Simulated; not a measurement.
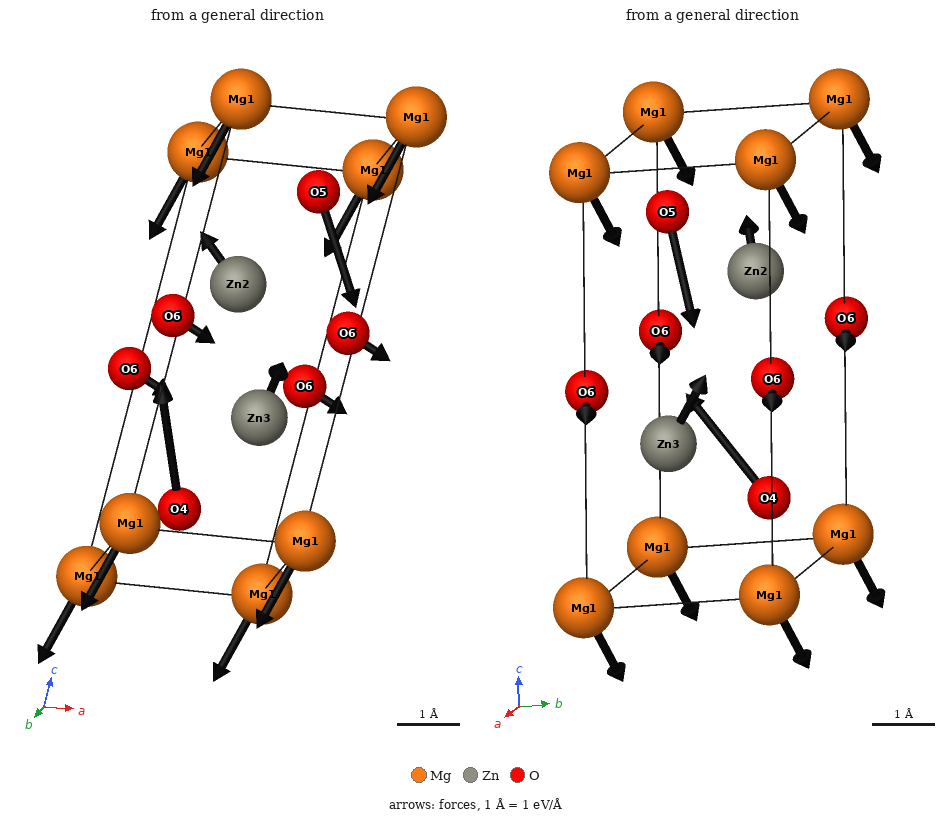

Crystal structure, spheres-only style, seen from two general directions. Thin lines show the simulation cell, with boundary atoms drawn in all their periodic places. The arrows are the computed forces on the atoms.

System: MgZn$_{2}$O$_{3}$. Setup: DFT PBE, scalar-relativistic, plane waves, PAW; plane waves up to 420 eV, k-points on a 12×12×4 grid, Gaussian smearing of 0.02 eV, no spin polarisation.

Do the forces show a relaxed structure?

No. The atoms still feel forces of up to about 1.9 eV/Å, far above a usual threshold of 0.01 to 0.03 eV/Å.

How big are the forces on each element on average?

Mean magnitudes: about Mg 1.2 eV/Å, Zn 0.81 eV/Å, O 1.3 eV/Å.

The initial geometry was a structure listed in the Materials Project. The cell was then strained or its atoms displaced on purpose. The program was used for an electronic-structure calculation on it.

The PBE single point behind this (6 atoms in its input) took 51 s on one thread (processor not recorded). The program was a development build.
